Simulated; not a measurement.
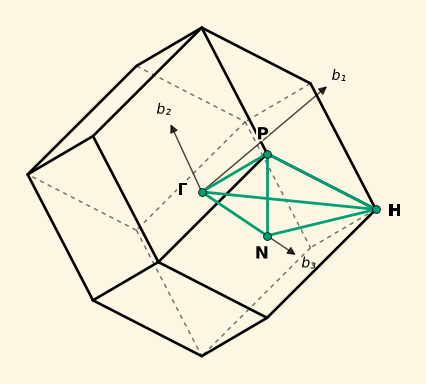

Crystal: Mn, the input geometry of an electronic-structure calculation (not necessarily at equilibrium); the starting structure was generated, so it need not be a known form of this composition. The figure shows the first Brillouin zone with its special points and a band path. Geometry calculated from the standardised cell; symmetry tolerance 0.002 Å.

Labels and path follow the convention of Hinuma et al. (2017), as computed by seekpath; the arrows show the directions of the reciprocal primitive vectors b₁, b₂, b₃.

Name the Bravais lattice of the crystal.

Answer. A body-centred cubic lattice (cI; extended symbol cI1). The zone is a rhombic dodecahedron in its combinatorial type: 12 faces (12 with 4 edges), 24 edges, 14 vertices.

Write the standard path through the labelled points.

Answer. Γ–H–N–Γ–P–H | P–N

Cost: the HSE06 single point behind this took 3.2 min of wall time on 4 threads (processor not recorded). The program was a development build.
